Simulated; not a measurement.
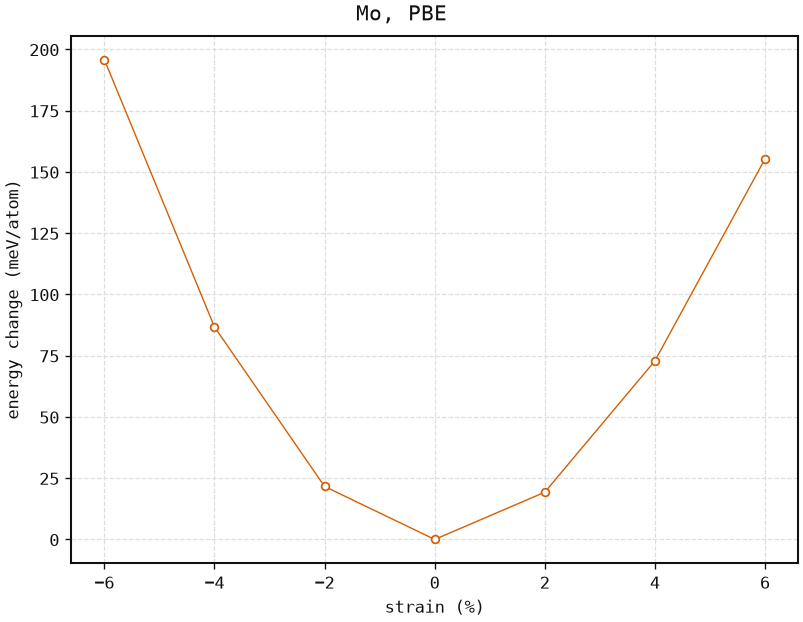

Plotted: energy change against strain for Mo, space group Im-3m (No. 229).

Starting cell:
```yaml
crystal:
  lattice:
    - [3.16060, 0.00000, 0.00000]
    - [0.00000, 3.16060, 0.00000]
    - [0.00000, 0.00000, 3.16060]
  atoms:
    - { symbol: Mo, position: [0.00000, 0.00000, 0.00000] }
    - { symbol: Mo, position: [0.50000, 0.50000, 0.50000] }
```

Calculation: energy, stress and cell of a relaxed crystal along a series of strains, atoms and what the cell freedom names relaxed within the symmetry; stress is positive in compression; plane waves with PAW datasets, Γ-centred k mesh; energies extrapolated to zero smearing. Level: PBE, no spin polarisation.

```csv
setting,value
wave cutoff,420 eV
k mesh,16×16×16
occupations,Gaussian
smearing width,0.1 eV
strain kind,biaxial in the ab plane
cell freedom,length and tilt of c free
```

From this curve and the settings, what does the calculation give for the volume change, c/a and stress xx at the same points?

The volume change rises from −6.55 % at strain −6 % to 7.95 % at 6 %. The c/a falls from 1.1251 at strain −6 % to 0.9064 at 6 %. The stress xx falls from 33.12 GPa at strain −6 % to −23.49 GPa at 6 %, and changes sign near 0 %.

```tsv
strain (%)	volume change (%)	c/a	stress xx (GPa)
-6	-6.55	1.1251	33.12
-4	-4.78	1.0762	22.25
-2	-2.57	1.0352	11.04
0	0.00	1.0000	0.01
2	2.67	0.9674	-9.40
4	5.37	0.9368	-17.34
6	7.95	0.9064	-23.49
```

Wall times with 2 atoms in the input: PBE single point, 4.3 s on one thread of Arm Neoverse V2; PBE cell relaxation (6 runs), 46 to 69 s each on one thread of Intel Xeon Platinum 8259CL (Skylake/Cascade Lake). Launch command: `dft run input.yaml --threads 1 --pin off --max-ram 2560MiB --backend cpu --events-out ev --progress --plain --runs-dir out`. Each time covers all that its run computed. The hosts were shared, and the program was a development build.
